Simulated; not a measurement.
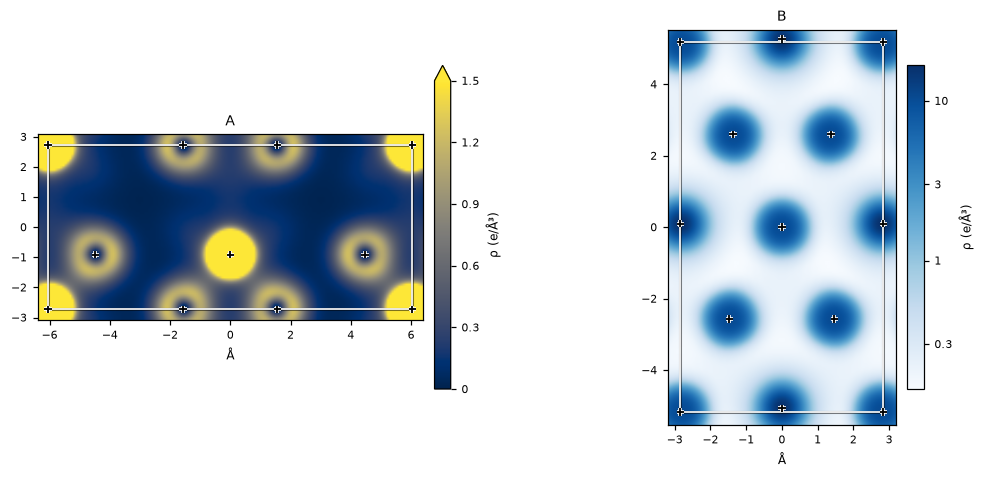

The valence pseudo-density of 2 systems, each on a plane through atoms (crosses mark nuclei in the plane).

Method: DFT PBE+D3(BJ), scalar-relativistic, plane waves, PAW.

System 1: Ti₃Sn, the (001) plane of the conventional cell. Space group Cmcm; a structure from a database of computed crystals, not necessarily the ambient phase; computed without spin polarisation.

System 2: MoS₂, the (110) plane of the conventional cell. Space group P6₃/mmc; computed without spin polarisation.

Match each panel to its system.

Answer. Panel A is system 2, MoS₂: the plane holds Mo and S. Mo–S (2.40 Å): ρ at the midpoint is about 0.61 e/Å³. Panel B is system 1, Ti₃Sn: the plane holds Ti and Sn. Ti–Ti (2.74 Å): the density is about 0.22 e/Å³ at the midpoint.

Of two timed runs behind this (PBE+D3(BJ) cell relaxation), the shorter needed 54 s of wall time and the longer 1.7 min, on 1 to 4 threads of Arm Neoverse V2 or Intel Xeon 6975P-C (Granite Rapids). Shared hosts; development build.
